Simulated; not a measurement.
System: CdGa$_{2}$Se$_{4}$, space group I-4, 7 atoms in the cell, a database entry, rescaled.

```cif
data_structure
_symmetry_space_group_name_H-M 'I-4'
_symmetry_Int_Tables_number 82
_cell_length_a 5.6954
_cell_length_b 5.6954
_cell_length_c 10.6410
_cell_angle_alpha 90.000
_cell_angle_beta 90.000
_cell_angle_gamma 90.000
_cell_volume 345.16
loop_
_atom_site_label
_atom_site_type_symbol
_atom_site_symmetry_multiplicity
_atom_site_Wyckoff_symbol
_atom_site_fract_x
_atom_site_fract_y
_atom_site_fract_z
_atom_site_occupancy
Se1 Se 8 g 0.25000 0.76000 0.37000 1
Ga1 Ga 2 d 0.50000 0.00000 0.25000 1
Ga2 Ga 2 b 0.50000 0.50000 0.00000 1
Cd1 Cd 2 a 0.00000 0.00000 0.00000 1
```

DFT with PBEsol, PAW plane waves, no spin polarisation, 5×5×5 k mesh, 420 eV cutoff, Fermi-Dirac smearing of 0.1 eV.

What will the band structure look like? The path is Γ–X–P–N–Γ–M–S–S0–Γ–X–R.

The bands leave a gap. The gap along this path is 1.43 eV and direct: both edges lie at Γ. The top valence level at Γ is a single band, not degenerate (spin aside). The next level lies only 0.08 eV lower. The top valence band spans 0.8 eV and the lowest conduction band 1.8 eV. The direct gaps are 3.68 eV at N, 2.15 eV at X and 3.41 eV at M.

The atoms aren't at rest in this cell (largest force 1.4 eV/Å), so the relaxed material can differ. The cell is at 5 GPa in this functional.

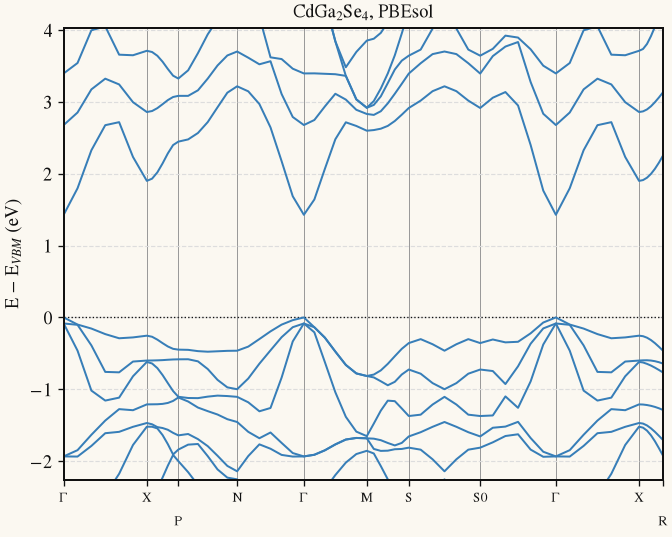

Band structure. Energies are counted from the top of the valence band. The path runs straight from each named point to the next. The path has few k points, so lines between them are rough.

Run time: the run behind this (7 atoms in its input) took 89 s (wall time) on one thread (processor not recorded). The program was a development build.
